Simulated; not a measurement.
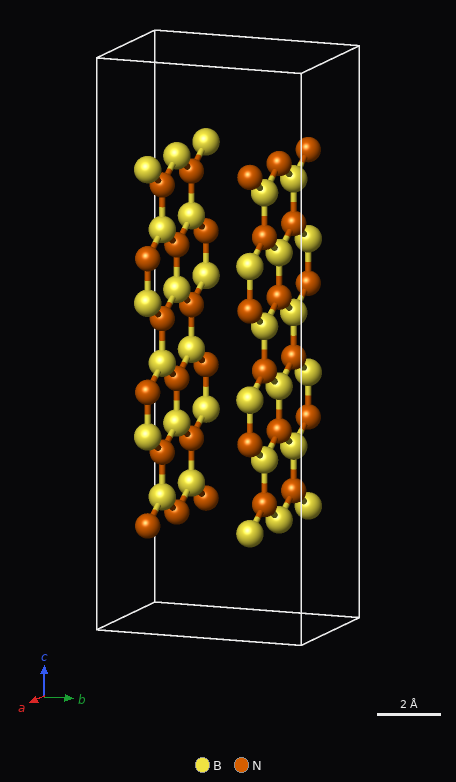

Figure 1. The structure as given in the input (ball-and-stick view of the 2 × 1 repeat of the cell, with the vacuum cut short, seen slightly off an axis). An atom can appear more than once, as a periodic image.

# Run report: BN, single-point calculation (part 1 of 2)

System: BN (slab, 24 atoms in the cell).
Method: DFT PBEsol, scalar-relativistic, plane waves, PAW, no spin polarisation.

The structure derives from an entry of the Crystallography Open Database. It belongs to a series of runs on one base structure; here: (1 0 0) slab cut from the bulk. Figures and captions count atoms from 1; the log counts them from 0 in places.

Log
```
Engine: dft, x86_64-unknown-linux-gnu
Pseudopotentials: kind: paw
Pseudopotential: B, paw, valence charge 3, recommended cutoff 420 eV (normal), B.paw
Pseudopotential: N, paw, valence charge 5, recommended cutoff 420 eV (normal), N.paw
Functional definition: PBEsol
  exchange = pbesol_x
  correlation = pbesol_c
Crystal: 24 atoms, lattice volume = 467.003 Å³
Basis set: ecut = 420 eV, 9155 PW (Γ), exchange–correlation on 36×96×360 points (8 copies of the dense FFT grid, shifted against one another)
Bands: 72, of which v1, the nominal top of the filled ones, is band 48 counted from 1 (47 counted from 0)
Symmetry: 4 space group operations
k-points: 18 of 44
Non-local potential: B, projectors of the file, l = 0: 2, l = 1: 2, l = 2: 1
Non-local potential: N, projectors of the file, l = 0: 2, l = 1: 2, l = 2: 1
PAW form: soft (Blöchl's): semilocal exchange-correlation on the pseudo side does not see the compensation charge
PAW frozen core: B, regenerated for the run's functional, and the local potential with it (the file was generated under x = pbe(κ = 0.804, μ = 0.2195149727645171), c = pbe(β = 0.06672455060314922))
PAW frozen core: N, regenerated for the run's functional, and the local potential with it (the file was generated under x = pbe(κ = 0.804, μ = 0.2195149727645171), c = pbe(β = 0.06672455060314922))
PAW one-centre angular grid: B, 110 points (default); XC on 64 Gauss nodes
PAW one-centre angular grid: N, 110 points (default); XC on 64 Gauss nodes
Initial density: superposition of atomic densities (neutral atoms: chi_scale 0, normalization atom), corrected by the library's trained network
Initial wavefunctions: pseudopotential atomic-orbital guess
Functional: x = pbesol(κ = 0.804, μ = 0.12345679012345678), c = pbesol(β = 0.046)
SCF iter   1: F=—  HF=-6392.192454 eV  |F-HF|=—  |Δ(HF+E_count)|=         —  Δρ=1.06e-2  dr2=5.85e-1  ethr=1.77e-3  p=0.000 e·Å  D=8.36e-14 V/Å  ΔV_dip=-0.00 eV  dr2_dipole=4.59e-7  V_vac-E_F(+/−)=6.12/6.12 eV  ⟨swp⟩=8.6  Hψ=7276  notcnv=0  defer=219
efield: sawtooth ramp at fractional position 0.9800 (placed from the atoms, in the widest stretch of the axis that holds none; the zero of the levels goes with the place), width 0.0400; the density the first Hamiltonian is built on has a dipole p = 0.000 e·Å; the dipole correction subtracts the counter field D = 8.36e-14 V/Å, which shifts the + side's vacuum level by -0.00 eV against the − side's; the planar-averaged density in the ramp window peaks in size at 9.6e-5 e/Å³
preconditioner: auto → LDOS  [metal: Δε(μ)=0.016 eV  Ē_g=14.081 eV  σ=0.050 eV  W_gap=0.18  n_scr=68 (ndim 8)  ℏωp=16.8 eV  f_vac=0.454  D(μ)=12.68/eV (n_scr^D=74)  β→1.0]
SCF iter   2: F=—  HF=-6392.193616 eV  |F-HF|=—  |Δ(HF+E_count)|=   1.16e-3  Δρ=1.19e-2  dr2=6.53e-1  ethr=6.09e-4  p=0.000 e·Å  D=3.98e-6 V/Å  ΔV_dip=-0.00 eV  dr2_dipole=3.26e-6  V_vac-E_F(+/−)=6.48/6.48 eV  ⟨swp⟩=2.3  Hψ=2332  notcnv=0  defer=319
SCF iter   3: F=—  HF=-6392.115535 eV  |F-HF|=—  |Δ(HF+E_count)|=   7.81e-2  Δρ=2.15e-3  dr2=3.03e-2  ethr=6.09e-4  p=0.000 e·Å  D=2.07e-6 V/Å  ΔV_dip=-0.00 eV  dr2_dipole=4.12e-7  V_vac-E_F(+/−)=6.38/6.38 eV  ⟨swp⟩=2.8  Hψ=1743  notcnv=0  defer=319
SCF iter   4: F=—  HF=-6392.118955 eV  |F-HF|=—  |Δ(HF+E_count)|=   3.42e-3  Δρ=1.57e-3  dr2=1.99e-2  ethr=3.15e-5  p=0.000 e·Å  D=6.50e-7 V/Å  ΔV_dip=-0.00 eV  dr2_dipole=3.78e-8  V_vac-E_F(+/−)=6.43/6.43 eV  ⟨swp⟩=2.5  Hψ=1708  notcnv=0  defer=319
SCF iter   5: F=—  HF=-6392.117879 eV  |F-HF|=—  |Δ(HF+E_count)|=   1.08e-3  Δρ=9.73e-4  dr2=1.08e-2  ethr=2.08e-5  p=0.000 e·Å  D=9.62e-8 V/Å  ΔV_dip=-0.00 eV  dr2_dipole=6.30e-11  V_vac-E_F(+/−)=6.46/6.46 eV  ⟨swp⟩=1.9  Hψ=1554  notcnv=0  defer=319
SCF iter   6: F=—  HF=-6392.116799 eV  |F-HF|=—  |Δ(HF+E_count)|=   1.08e-3  Δρ=6.73e-4  dr2=4.58e-3  ethr=1.12e-5  p=-0.000 e·Å  D=-2.92e-7 V/Å  ΔV_dip=0.00 eV  dr2_dipole=1.54e-8  V_vac-E_F(+/−)=6.51/6.51 eV  ⟨swp⟩=1.4  Hψ=1070  notcnv=0  defer=319
SCF iter   7: F=—  HF=-6392.116167 eV  |F-HF|=—  |Δ(HF+E_count)|=   6.32e-4  Δρ=3.75e-4  dr2=8.75e-4  ethr=4.78e-6  p=-0.000 e·Å  D=-5.02e-7 V/Å  ΔV_dip=0.00 eV  dr2_dipole=8.64e-9  V_vac-E_F(+/−)=6.55/6.55 eV  ⟨swp⟩=1.9  Hψ=1354  notcnv=0  defer=319
SCF iter   8: F=—  HF=-6392.116091 eV  |F-HF|=—  |Δ(HF+E_count)|=   7.66e-5  Δρ=2.05e-4  dr2=2.45e-4  ethr=9.11e-7  p=0.000 e·Å  D=2.70e-9 V/Å  ΔV_dip=-0.00 eV  dr2_dipole=2.56e-10  V_vac-E_F(+/−)=6.55/6.55 eV  ⟨swp⟩=2.3  Hψ=1632  notcnv=0  defer=319
SCF iter   9: F=—  HF=-6392.116113 eV  |F-HF|=—  |Δ(HF+E_count)|=   2.26e-5  Δρ=1.24e-4  dr2=1.11e-4  ethr=2.55e-7  p=0.000 e·Å  D=1.22e-7 V/Å  ΔV_dip=-0.00 eV  dr2_dipole=9.17e-10  V_vac-E_F(+/−)=6.55/6.55 eV  ⟨swp⟩=2.8  Hψ=1788  notcnv=0  defer=316
SCF iter  10: F=—  HF=-6392.116150 eV  |F-HF|=—  |Δ(HF+E_count)|=   3.63e-5  Δρ=6.43e-5  dr2=4.18e-5  ethr=1.16e-7  p=0.000 e·Å  D=2.10e-7 V/Å  ΔV_dip=-0.00 eV  dr2_dipole=7.43e-11  V_vac-E_F(+/−)=6.54/6.54 eV  ⟨swp⟩=2.8  Hψ=1660  notcnv=0  defer=316
SCF iter  11: F=—  HF=-6392.116503 eV  |F-HF|=—  |Δ(HF+E_count)|=   3.53e-4  Δρ=3.44e-5  dr2=8.28e-6  ethr=4.35e-8  p=0.000 e·Å  D=1.01e-7 V/Å  ΔV_dip=-0.00 eV  dr2_dipole=4.12e-11  V_vac-E_F(+/−)=6.54/6.54 eV  ⟨swp⟩=2.5  Hψ=1580  notcnv=0  defer=316
SCF iter  12: F=—  HF=-6392.116505 eV  |F-HF|=—  |Δ(HF+E_count)|=   2.11e-6  Δρ=2.01e-5  dr2=2.78e-6  ethr=8.62e-9  p=0.000 e·Å  D=5.50e-8 V/Å  ΔV_dip=-0.00 eV  dr2_dipole=1.89e-11  V_vac-E_F(+/−)=6.54/6.54 eV  ⟨swp⟩=2.6  Hψ=1761  notcnv=0  defer=316
SCF iter  13: F=—  HF=-6392.116506 eV  |F-HF|=—  |Δ(HF+E_count)|=   7.63e-7  Δρ=1.04e-5  dr2=7.87e-7  ethr=2.90e-9  p=-0.000 e·Å  D=-7.50e-9 V/Å  ΔV_dip=0.00 eV  dr2_dipole=1.12e-13  V_vac-E_F(+/−)=6.54/6.54 eV  ⟨swp⟩=2.8  Hψ=1638  notcnv=0  defer=316
SCF iter  14: F=—  HF=-6392.116507 eV  |F-HF|=—  |Δ(HF+E_count)|=   7.50e-7  Δρ=5.58e-6  dr2=1.43e-7  ethr=8.20e-10  p=0.000 e·Å  D=1.24e-9 V/Å  ΔV_dip=-0.00 eV  dr2_dipole=1.82e-11  V_vac-E_F(+/−)=6.54/6.54 eV  ⟨swp⟩=2.6  Hψ=1609  notcnv=0  defer=316
SCF iter  15: F=-6392.116507 eV  HF=-6392.116507 eV  |F-HF|=8.93e-8  |Δ(HF+E_count)|=   1.38e-7  Δρ=3.83e-6  dr2=5.58e-8  ethr=1.04e-10  p=-0.000 e·Å  D=-2.31e-8 V/Å  ΔV_dip=0.00 eV  dr2_dipole=3.95e-12  V_vac-E_F(+/−)=6.54/6.54 eV  ⟨swp⟩=29.8  Hψ=13684  notcnv=0
SCF 1 converged in 15 iterations: F = -6392.116507 eV  dr2 = 5.58e-8
  greatest PAW one-centre occupation: 0.808 electrons in one spin orbital (limit 2), on the N atom at site 1 (counted from 0), in its partial waves of l = 0
```

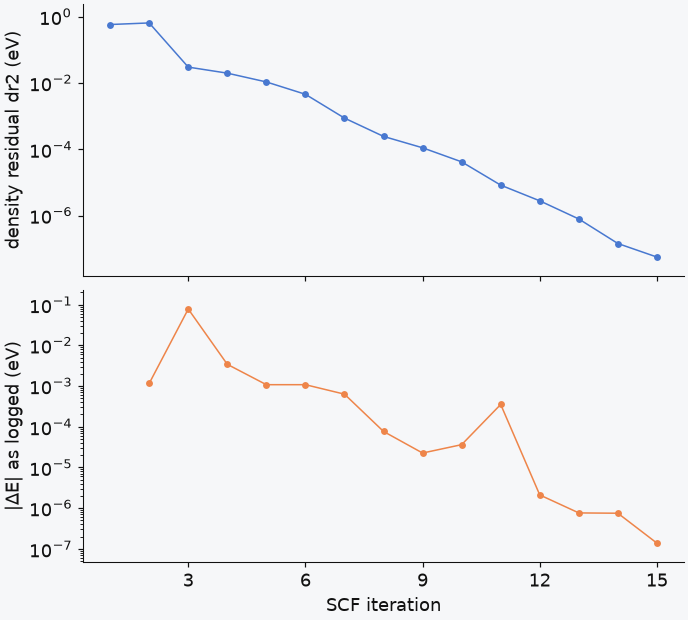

Figure 2. Convergence of the self-consistent field: density residual dr2 and size of the energy change against the SCF iteration. The residual falls almost steadily, with no more than small rises.

```
WARN: The output density's exchange-correlation potential varies sharply where the density is thin. Do not read a vacuum level from v_tot or v_xc, or from such a field of the output density. On a cell that repeats whose density bears no net charge and no dipole along the vacuum's axis use v_es (v_loc + v_h of the components); under efield.dipole_correction with no amplitude use v_es + v_field, which holds any external_charges[].barrier, or the levels of the report's work_function block, which leave it out; under a non-zero efield.amplitude the vacuum is tilted and has no level; on a cell that repeats and bears such a dipole with no correction it is tilted too, and efield.dipole_correction with no amplitude gives each side of its ramp a level where efield: is served; in a cell that repeats whose density bears a net charge (total_charge, or a fill off its count) it is curved and has none; of a slab under crystal.periodic whose density bears no net charge use v_es, which has a level on each side, short of where the two are joined; of another it falls or rises all the way out and has none; of a slab beside external_charges read slab_vacuum_level instead, which it has where they leave it neutral. The grid or the basis barely resolves most such structure, and the values can differ between equally converged runs; as a rule a tighter scf.convergence.dr2_threshold does not remove it. Where the density itself ripples (under the LDA too) a higher basis.ecutwfc lessens it. The files hold the spikes' plane waves up to the density's cutoff. Files: v_tot_of_output_density and the like, and their columns of v_z.tsv (output.write_potential); v_xc_of_output_density and the like, and their columns of v_comp_z.tsv (output.write_potential_components). Measured: with its Gaussian average of σ = 0.25 Å subtracted twice, the exchange-correlation potential is over 0.1 eV at 97 of the grid points where the equally averaged density (valence and model cores) is under 1e-3 e/Å³, and 0.252 eV at the most among them, at an averaged density of 1.8e-7 e/Å³. The input density's (outcome.potential() and, of a run that writes arrays, v_tot and v_xc) is over 0.1 eV, so measured, at 229 points of its own thin density, 0.229 eV at the most. See output.write_potential in the manual, Limitations
SCF converged after 15 iterations
Free energy (F): -6392.116507 eV
Harris-Foulkes:  -6392.116507 eV  (|F-HF|=8.93e-8)
Internal energy: -6392.097166 eV  (E = F + TS)
E sigma→0 (E₀):  -6392.106836 eV
Entropy (-TS):   -0.019341 eV (-0.806 meV/atom)
Fermi energy:    -0.672601 eV
Dipole field:    D = -0.000002 V/Å  (p = -0.000005 e·Å, saw-weighted, corrected)
Work function:   Φ+ = 6.5431 eV   Φ− = 6.5431 eV
Levels:          The Fermi level and band energies are counted from a zero that moves with the ramp; work functions are not
--- Per-component energies (eV) ---
  E_band       = -841.692597
  E_kinetic    = 2168.382627
  E_local      = -59437.829587  (includes V_loc(G=0)·N_el)
  E_nonlocal   = 696.953724
  E_hartree    = 28676.556295
  E_xc         = -1083.789616
  E_vxc        = -1349.622681  (∫ρ·V_xc dr)
  E_paw        = -2384.478755  (= ΣΔE_a)
  E_vpaw       = -272.703554  (= ΣTr[D̂ρ^β])
  E_aug_tail   = 0.001147  (compensation charges beyond the density's cutoff)
  E_efield     = 0.000000  (sawtooth field / dipole correction)
  E_vefield    = 0.000000  (∫n·V_field dr)
  E_ewald      = 24971.593282
  E_core_change = 0.513717  (= ΣΔE_core)
  E_smearing   = -0.019341  (= −TS)
  E_closure    = -0.000000  (closes the sum)
  Σ components = -6392.116507   (vs F -6392.116507, Δ=0.00e0)
--- Forces (eV/Å), atoms counted from 1 ---
  atom   1  B      0.00000000     0.00000000     1.25307320
  atom   2  N      0.00000000     0.00000000     1.38874692
  atom   3  B      0.00000000     0.00000000    -2.66227051
  atom   4  N      0.00000000     0.00000000    -2.03171639
  atom   5  B      0.00000000     0.00000000     1.21150146
  atom   6  N      0.00000000     0.00000000     1.51595996
  atom   7  B      0.00000000     0.00000000    -0.52868079
  atom   8  N      0.00000000     0.00000000    -0.67621380
  atom   9  B      0.00000000     0.00000000     0.40249972
  atom  10  N      0.00000000     0.00000000     0.45335958
  atom  11  B      0.00000000     0.00000000    -0.29224631
  atom  12  N      0.00000000     0.00000000    -0.36709962
  atom  13  B      0.00000000     0.00000000     0.29224234
  atom  14  N      0.00000000     0.00000000     0.36710125
  atom  15  B      0.00000000     0.00000000    -0.40249627
  atom  16  N      0.00000000     0.00000000    -0.45336232
  atom  17  B      0.00000000     0.00000000     0.52868296
  atom  18  N      0.00000000     0.00000000     0.67621454
  atom  19  B      0.00000000     0.00000000    -1.21150146
  atom  20  N      0.00000000     0.00000000    -1.51596253
  atom  21  B      0.00000000     0.00000000     2.66228932
  atom  22  N      0.00000000     0.00000000     2.03171380
  atom  23  B      0.00000000     0.00000000    -1.25306919
  atom  24  N      0.00000000     0.00000000    -1.38876699
  max |Σ_I F_I| component: 1.14e-6 eV/Å
--- Stress (GPa, compression-positive) ---
       -2.768920       0.000000       0.000000
        0.000000      -0.981529       0.000000
        0.000000       0.000000       0.918462
  P = ⅓ Tr σ = -0.9440 GPa (-9.440 kbar)
--- Band table (eV; the first three rows and the last of 18) ---
```

Cost: the PBEsol single point behind this (24 atoms in its input) needed 53 s (wall time) on 2 threads of Intel Xeon Platinum 8375C (Ice Lake), with a peak memory of 1 GiB. Command: `dft run input.yaml --threads 2 --pin off --max-ram 5120MiB --backend cpu --events-out ev --progress --plain --runs-dir out`. The host was shared, so the time is rough. The program was a development build.
